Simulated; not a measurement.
# Ta₅Si₃: field-gradient calculation (part 2 of 2)

Ta₅Si₃ (I4/mcm, 16 atoms in the cell); DFT, PBE, plane-wave PAW, default files, scalar-relativistic, no spin polarisation; cutoff 420 eV, 7×7×7 k-mesh, Fermi–Dirac smearing of 0.02 eV. The structure derives from an entry of the Crystallography Open Database.

Geometry of the input (Å; fractional positions):
```
-3.2585  3.2585  5.9365
3.2585  -3.2585  5.9365
3.2585  3.2585  -5.9365
Ta 0.8160  0.3160  0.8320
Ta 0.3160  0.4840  0.5000
Ta 0.4840  0.9840  0.1680
Ta 0.9840  0.8160  0.5000
Ta 0.6840  0.5160  0.5000
Ta 0.1840  0.6840  0.1680
Ta 0.0160  0.1840  0.5000
Ta 0.5160  0.0160  0.8320
Ta 0.0000  0.0000  0.0000
Ta 0.5000  0.5000  0.0000
Si 0.2500  0.2500  0.0000
Si 0.7500  0.7500  0.0000
Si 0.8750  0.3750  0.2500
Si 0.3750  0.1250  0.5000
Si 0.1250  0.6250  0.7500
Si 0.6250  0.8750  0.5000
```

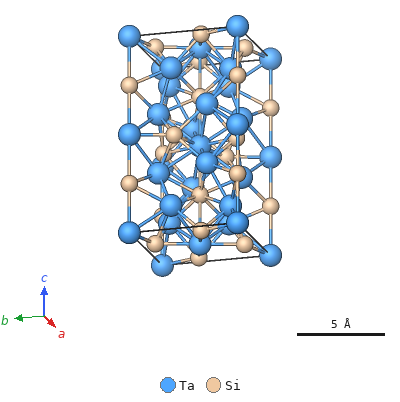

Figure 1. The structure (ball-and-stick view of the cell 2 times as large as that of the calculation, set on its symmetry axes, seen at an oblique angle).

## What the program printed, continued
```
--- PAW observables at the nuclei: V_zz in 10²¹ V/m², potentials from the cell's mean, atoms counted from 1 ---
  atom   1  Ta V_zz =   -10.242231   η = 0.4393   by run symmetry: allowed   C_q = -785.0697 MHz
            electrostatic potential = -14498.366534 V   contact ρ = 8154460.097575 e/Å³
  atom   2  Ta V_zz =   -10.242231   η = 0.4393   by run symmetry: allowed   C_q = -785.0697 MHz
            electrostatic potential = -14498.366534 V   contact ρ = 8154460.097575 e/Å³
  atom   3  Ta V_zz =   -10.242231   η = 0.4393   by run symmetry: allowed   C_q = -785.0697 MHz
            electrostatic potential = -14498.366534 V   contact ρ = 8154460.097575 e/Å³
  atom   4  Ta V_zz =   -10.242231   η = 0.4393   by run symmetry: allowed   C_q = -785.0697 MHz
            electrostatic potential = -14498.366534 V   contact ρ = 8154460.097575 e/Å³
  atom   5  Ta V_zz =   -10.242231   η = 0.4393   by run symmetry: allowed   C_q = -785.0697 MHz
            electrostatic potential = -14498.366534 V   contact ρ = 8154460.097575 e/Å³
  atom   6  Ta V_zz =   -10.242231   η = 0.4393   by run symmetry: allowed   C_q = -785.0697 MHz
            electrostatic potential = -14498.366534 V   contact ρ = 8154460.097575 e/Å³
  atom   7  Ta V_zz =   -10.242231   η = 0.4393   by run symmetry: allowed   C_q = -785.0697 MHz
            electrostatic potential = -14498.366534 V   contact ρ = 8154460.097575 e/Å³
  atom   8  Ta V_zz =   -10.242231   η = 0.4393   by run symmetry: allowed   C_q = -785.0697 MHz
            electrostatic potential = -14498.366534 V   contact ρ = 8154460.097575 e/Å³
  atom   9  Ta V_zz =   +11.642126   η = 0.0000   by run symmetry: allowed   C_q = +892.3720 MHz
            electrostatic potential = -14498.853404 V   contact ρ = 8154477.092329 e/Å³
  atom  10  Ta V_zz =   +11.642126   η = 0.0000   by run symmetry: allowed   C_q = +892.3720 MHz
            electrostatic potential = -14498.853404 V   contact ρ = 8154477.092329 e/Å³
  atom  11  Si V_zz =    +1.912021   η = 0.0000   by run symmetry: allowed
            electrostatic potential = -1373.159742 V   contact ρ = 12808.707526 e/Å³
  atom  12  Si V_zz =    +1.912021   η = 0.0000   by run symmetry: allowed
            electrostatic potential = -1373.159742 V   contact ρ = 12808.707526 e/Å³
  atom  13  Si V_zz =    +1.848929   η = 0.7379   by run symmetry: allowed
            electrostatic potential = -1373.751608 V   contact ρ = 12808.691182 e/Å³
  atom  14  Si V_zz =    +1.848929   η = 0.7379   by run symmetry: allowed
            electrostatic potential = -1373.751608 V   contact ρ = 12808.691182 e/Å³
  atom  15  Si V_zz =    +1.848929   η = 0.7379   by run symmetry: allowed
            electrostatic potential = -1373.751608 V   contact ρ = 12808.691182 e/Å³
  atom  16  Si V_zz =    +1.848929   η = 0.7379   by run symmetry: allowed
            electrostatic potential = -1373.751608 V   contact ρ = 12808.691182 e/Å³
--- Band table (eV; the first three rows and the last of 40) ---
  k-point 0: bands = ["-50.4020", "-50.3804", "-50.3780", "-50.3780", "-50.3619", "-50.3598", "-50.3516", "-50.3516", "-50.0958", "-50.0935", "-17.2449", "-17.2180", "-17.1890", "-17.1612", "-17.1612", "-17.1100", "-17.1049", "-17.1049", "-16.9924", "-16.9724", "-16.9724", "-16.9493", "-16.9367", "-16.9131", "-16.9131", "-16.8903", "-16.8689", "-16.8640", "-16.7695", "-16.7695", "-16.7695", "-16.7467", "-16.6906", "-16.6906", "-16.6116", "-16.6116", "-16.5485", "-16.5485", "-16.5396", "-16.5301", "5.4297", "7.0191", "8.5484", "9.1713", "9.7213", "9.7213", "11.0755", "11.6064", "11.6156", "11.8384", "11.8384", "12.2906", "13.1203", "13.1203", "13.5579", "13.9459", "13.9459", "13.9547", "14.2557", "14.2557", "14.3331", "14.3787", "14.5255", "14.5380", "15.1186", "15.1186", "15.4771", "15.5901", "15.9814", "15.9814", "16.1255", "16.2367", "16.2753", "16.4768", "16.5625", "17.0136", "17.0136", "18.0102", "18.0102", "18.1701", "18.7667", "18.7667", "18.9146", "18.9329", "19.1231", "19.1630", "19.1630", "19.2323", "19.2323", "19.4106", "19.5650", "19.8887", "20.4617"]
  k-point 1: bands = ["-50.4003", "-50.3811", "-50.3804", "-50.3780", "-50.3606", "-50.3580", "-50.3530", "-50.3518", "-50.0955", "-50.0937", "-17.2372", "-17.2272", "-17.1749", "-17.1502", "-17.1400", "-17.1327", "-17.1032", "-17.0882", "-17.0349", "-17.0056", "-16.9683", "-16.9468", "-16.9336", "-16.9169", "-16.8824", "-16.8759", "-16.8738", "-16.8651", "-16.8058", "-16.7753", "-16.7413", "-16.7205", "-16.7074", "-16.6902", "-16.6092", "-16.6078", "-16.5553", "-16.5519", "-16.5389", "-16.5333", "5.5924", "6.9986", "8.5503", "9.0413", "9.4031", "9.6235", "11.2066", "11.4945", "11.5742", "11.8417", "12.1294", "12.1362", "13.0303", "13.3823", "13.7360", "13.7504", "13.9445", "13.9709", "14.2574", "14.2873", "14.4663", "14.4694", "14.7144", "14.7779", "14.9211", "15.2801", "15.4878", "15.5789", "15.7391", "15.7487", "15.9728", "16.0658", "16.0752", "16.1691", "16.5069", "17.6149", "17.6564", "17.7039", "17.7817", "18.2797", "18.6121", "18.6386", "18.7988", "19.1019", "19.1312", "19.2298", "19.3114", "19.3668", "19.6794", "19.7011", "19.7487", "20.2840", "20.4235"]
  k-point 2: bands = ["-50.3960", "-50.3861", "-50.3804", "-50.3780", "-50.3601", "-50.3569", "-50.3535", "-50.3524", "-50.0949", "-50.0941", "-17.2408", "-17.2006", "-17.1706", "-17.1398", "-17.1239", "-17.1146", "-17.0959", "-17.0717", "-17.0460", "-17.0407", "-17.0207", "-16.9641", "-16.9351", "-16.9106", "-16.8949", "-16.8897", "-16.8712", "-16.8280", "-16.7987", "-16.7881", "-16.7474", "-16.7229", "-16.6864", "-16.6816", "-16.6049", "-16.6027", "-16.5714", "-16.5556", "-16.5403", "-16.5371", "6.0441", "6.9499", "8.4769", "8.8068", "8.9153", "9.2601", "11.0837", "11.4333", "11.6143", "11.7955", "12.2586", "12.8103", "13.2797", "13.4219", "13.6131", "13.6158", "13.9339", "13.9854", "14.2900", "14.3909", "14.4334", "14.7024", "14.7158", "14.9150", "15.1283", "15.3224", "15.3564", "15.5712", "15.6104", "15.6454", "15.8010", "15.8201", "15.9925", "16.0582", "16.5923", "17.0462", "17.5811", "17.8841", "17.9678", "18.4405", "18.6184", "18.7356", "19.2068", "19.2575", "19.3976", "19.4258", "19.4626", "19.6973", "19.7134", "19.9766", "20.0906", "20.1756", "20.3072"]
  k-point 39: bands = ["-50.3975", "-50.3812", "-50.3795", "-50.3790", "-50.3632", "-50.3620", "-50.3506", "-50.3505", "-50.0956", "-50.0932", "-17.2099", "-17.2065", "-17.1973", "-17.1752", "-17.1365", "-17.0944", "-17.0756", "-17.0712", "-17.0683", "-17.0407", "-17.0169", "-16.9929", "-16.9227", "-16.8903", "-16.8797", "-16.8677", "-16.8451", "-16.8284", "-16.7952", "-16.7937", "-16.7819", "-16.7606", "-16.6508", "-16.6464", "-16.6103", "-16.6014", "-16.5886", "-16.5679", "-16.5648", "-16.5146", "6.0666", "7.0799", "7.7741", "8.8257", "9.4749", "9.5578", "11.2242", "11.4836", "11.9850", "12.0483", "12.1989", "12.2791", "12.6755", "13.0526", "13.0712", "13.1280", "13.8570", "14.0876", "14.1675", "14.1922", "14.4853", "14.6981", "14.8059", "15.2695", "15.3655", "15.3805", "15.6263", "15.8073", "15.8476", "15.9933", "16.2025", "16.5255", "16.6267", "16.8392", "16.9746", "17.0745", "17.4484", "17.5474", "17.5767", "17.7389", "17.8144", "17.9210", "18.2591", "18.3347", "18.5945", "18.8102", "18.9363", "19.2300", "19.4116", "19.4564", "19.9129", "20.6934", "20.8123"]
--- Löwdin populations: 16 sites ---
  site symbol       q [e]
     0     Ta     12.7477
     1     Ta     12.7477
     2     Ta     12.7477
     3     Ta     12.7477
     4     Ta     12.7477
     5     Ta     12.7477
     6     Ta     12.7477
     7     Ta     12.7477
     8     Ta     12.7622
     9     Ta     12.7622
    10     Si      4.2660
    11     Si      4.2660
    12     Si      4.1678
    13     Si      4.1678
    14     Si      4.1678
    15     Si      4.1678
  spilling = 0.008381 (of n_electrons = 154.000000)
```

## File populations.tsv
```
# site	symbol	l	j	q
# orbitals = lowdin
# n_electrons = 154.000000
# spilling = 0.008381
0	Ta	0_5S	-	1.946195
0	Ta	0_6S	-	0.624539
0	Ta	1_5P	-	5.985067
0	Ta	2_5D	-	4.191904
1	Ta	0_5S	-	1.946195
1	Ta	0_6S	-	0.624539
1	Ta	1_5P	-	5.985067
1	Ta	2_5D	-	4.191904
2	Ta	0_5S	-	1.946195
2	Ta	0_6S	-	0.624539
2	Ta	1_5P	-	5.985067
2	Ta	2_5D	-	4.191904
3	Ta	0_5S	-	1.946195
3	Ta	0_6S	-	0.624539
3	Ta	1_5P	-	5.985067
3	Ta	2_5D	-	4.191904
4	Ta	0_5S	-	1.946195
4	Ta	0_6S	-	0.624539
4	Ta	1_5P	-	5.985067
4	Ta	2_5D	-	4.191904
5	Ta	0_5S	-	1.946195
5	Ta	0_6S	-	0.624539
5	Ta	1_5P	-	5.985067
5	Ta	2_5D	-	4.191904
6	Ta	0_5S	-	1.946195
6	Ta	0_6S	-	0.624539
6	Ta	1_5P	-	5.985067
6	Ta	2_5D	-	4.191904
7	Ta	0_5S	-	1.946195
7	Ta	0_6S	-	0.624539
7	Ta	1_5P	-	5.985067
7	Ta	2_5D	-	4.191904
8	Ta	0_5S	-	1.938630
8	Ta	0_6S	-	0.610448
8	Ta	1_5P	-	5.985877
8	Ta	2_5D	-	4.227200
9	Ta	0_5S	-	1.938630
9	Ta	0_6S	-	0.610448
9	Ta	1_5P	-	5.985877
9	Ta	2_5D	-	4.227200
10	Si	0_3S	-	1.207677
10	Si	1_3P	-	3.058363
11	Si	0_3S	-	1.207677
11	Si	1_3P	-	3.058363
12	Si	0_3S	-	1.136158
12	Si	1_3P	-	3.031647
13	Si	0_3S	-	1.136158
13	Si	1_3P	-	3.031647
14	Si	0_3S	-	1.136158
14	Si	1_3P	-	3.031647
15	Si	0_3S	-	1.136158
15	Si	1_3P	-	3.031647
```

## File v_z.tsv
```
# z_ang	v_es[eV]	v_tot[eV]
# format = dft-planar-average/11
# xc	pbe
# density_cutoff_ev	1680
# datasets	Ta=:simpson_from_first_knot:soft	Si=:simpson_from_first_knot:soft
# lattice	-3.258500000	3.258500000	5.936500000
# lattice	3.258500000	-3.258500000	5.936500000
# lattice	3.258500000	3.258500000	-5.936500000
# sites	16
# site	73	1.081822000	4.340322000	1.780950000
# site	73	2.176678000	1.081822000	1.780950000
# site	73	2.176678000	-1.081822000	7.717450000
# site	73	1.081822000	2.176678000	7.717450000
# site	73	1.081822000	2.176678000	4.155550000
# site	73	2.176678000	-1.081822000	4.155550000
# site	73	2.176678000	1.081822000	-1.780950000
# site	73	1.081822000	4.340322000	-1.780950000
# site	73	0.000000000	0.000000000	0.000000000
# site	73	0.000000000	0.000000000	5.936500000
# site	14	0.000000000	0.000000000	2.968250000
# site	14	0.000000000	0.000000000	8.904750000
# site	14	-0.814625000	2.443875000	5.936500000
# site	14	0.814625000	2.443875000	0.000000000
# site	14	4.073125000	0.814625000	0.000000000
# site	14	2.443875000	0.814625000	5.936500000
0.000000	3.903860e0	-9.203836e0
0.139170	3.986703e0	-9.120130e0
0.278339	4.223980e0	-8.875479e0
0.417509	4.585424e0	-8.488447e0
0.556679	5.026826e0	-7.989391e0
0.695848	5.513793e0	-7.404137e0
0.835018	6.037593e0	-6.749579e0
0.974188	6.594786e0	-6.053446e0
1.113357	7.172741e0	-5.346886e0
1.252527	7.750128e0	-4.648703e0
1.391697	8.308940e0	-3.967440e0
1.530867	8.845255e0	-3.307272e0
1.670036	9.352544e0	-2.677135e0
1.809206	9.795890e0	-2.108122e0
1.948376	1.012268e1	-1.656573e0
2.087545	1.028237e1	-1.395672e0
2.226715	1.024831e1	-1.379878e0
2.365885	1.000985e1	-1.635227e0
2.505054	9.550573e0	-2.182965e0
2.644224	8.867500e0	-3.030818e0
2.783394	7.985148e0	-4.158792e0
2.922563	6.947639e0	-5.513893e0
3.061733	5.813056e0	-7.002343e0
3.200903	4.663558e0	-8.486145e0
3.340072	3.610023e0	-9.808507e0
3.479242	2.768387e0	-1.083897e1
3.618412	2.228640e0	-1.149180e1
3.757582	2.042951e0	-1.171584e1
3.896751	2.228640e0	-1.149180e1
4.035921	2.768387e0	-1.083897e1
4.175091	3.610023e0	-9.808507e0
4.314260	4.663558e0	-8.486145e0
4.453430	5.813056e0	-7.002343e0
4.592600	6.947639e0	-5.513893e0
4.731769	7.985148e0	-4.158792e0
4.870939	8.867500e0	-3.030818e0
5.010109	9.550573e0	-2.182965e0
5.149278	1.000985e1	-1.635227e0
5.288448	1.024831e1	-1.379878e0
5.427618	1.028237e1	-1.395672e0
5.566787	1.012268e1	-1.656573e0
5.705957	9.795890e0	-2.108122e0
5.845127	9.352544e0	-2.677135e0
5.984297	8.845255e0	-3.307272e0
6.123466	8.308940e0	-3.967440e0
6.262636	7.750128e0	-4.648703e0
6.401806	7.172741e0	-5.346886e0
6.540975	6.594786e0	-6.053446e0
6.680145	6.037593e0	-6.749579e0
6.819315	5.513793e0	-7.404137e0
6.958484	5.026826e0	-7.989391e0
7.097654	4.585424e0	-8.488447e0
7.236824	4.223980e0	-8.875479e0
7.375993	3.986703e0	-9.120130e0
```

## Results in brief

```tsv
quantity	value
outcome	converged
space group (tolerance 0.01 Å)	I4/mcm (140)
electrons treated	154
free energy	−103147.1080 eV
Fermi energy	17.617 eV
pressure	3.87 GPa
field gradient V_zz (10²¹ V/m²)	Ta −10.24, Ta −10.24, Ta −10.24, Ta −10.24, Ta −10.24, Ta −10.24, Ta −10.24, Ta −10.24 (the first 8 of 16 sites)
largest force (length of the vector)	1.047 eV/Å
hardware	4 threads of Intel Xeon (Sapphire Rapids), 64 GiB of memory available, shared host
wall time	16 s (CPU time 62 s)
peak memory	1.4 GiB
```

## Notes

Warnings of the run: the field gradients leave out spin–orbit coupling. Spin–orbit coupling is left out, which matters for Ta.
